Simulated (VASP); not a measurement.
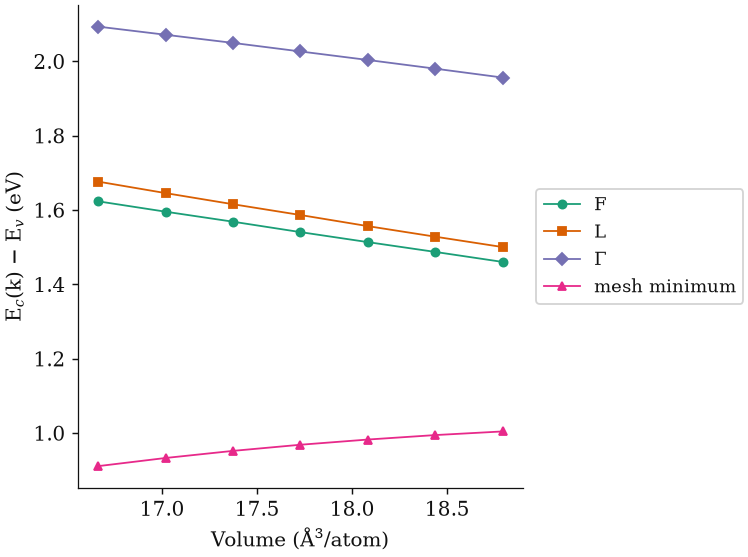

Lowest conduction level at each named k point, counted from the valence-band top at Z, and the lowest one over the whole k mesh (the mesh minimum, which lies off these points). In reduced coordinates of the cell that was run, F is (0.5, 0.5, 0), L is (0.5, 0, 0) and Z is (0.5, 0.5, 0.5).

System: MoS₂, space group R3m, 3 atoms in the primitive cell. The cell is scaled at fixed shape and fractional positions. At 17.73 Å³/atom, a = 3.160 Å, c = 18.450 Å (hexagonal axes). Method: PBE, VASP PAW PBE potentials, release 64 (Mo_sv, S), no spin polarisation, no spin-orbit coupling, 10×10×10 k mesh, 520 eV cutoff, Fermi-Dirac smearing of 0.05 eV (VASP).

How does each level move from 16.66 Å³/atom to 18.79 Å³/atom?

F falls by 0.16 eV, L falls by 0.18 eV, Γ falls by 0.13 eV and the mesh minimum rises by 0.09 eV.

What are the deformation potentials dE/d ln V?

Straight lines against ln V have slopes of −1.4 eV at F, −1.5 eV at L, −1.1 eV at Γ and +0.8 eV at the mesh minimum.

The values:
| volume | F (eV) | L (eV) | Γ (eV) | mesh minimum (eV) | pressure (GPa) |
| --- | --- | --- | --- | --- | --- |
| 16.66 Å³/atom | 1.62 | 1.68 | 2.09 | 0.91 | 16.7 |
| 17.02 Å³/atom | 1.60 | 1.65 | 2.07 | 0.93 | 12.5 |
| 17.37 Å³/atom | 1.57 | 1.62 | 2.05 | 0.95 | 8.7 |
| 17.73 Å³/atom | 1.54 | 1.59 | 2.03 | 0.97 | 5.2 |
| 18.08 Å³/atom | 1.51 | 1.56 | 2.00 | 0.98 | 2.1 |
| 18.44 Å³/atom | 1.49 | 1.53 | 1.98 | 0.99 | −0.7 |
| 18.79 Å³/atom | 1.46 | 1.50 | 1.96 | 1.00 | −3.2 |

Spin-orbit coupling is left out, which matters for Mo. LDA, GGA and most meta-GGA functionals understate gaps.

Wall times with 3 atoms in the input: PBE equation of state (6 runs), 3.4 to 5.2 min each; PBE single point, 3.9 min. They ran on one MPI rank of Intel Xeon Platinum 8559C (Emerald Rapids). Launch command: `mpirun -np 1 vasp_std > vasp.out`. The times give a sense of scale, and aren't a controlled comparison. The hosts were shared with other jobs, which can slow a run.
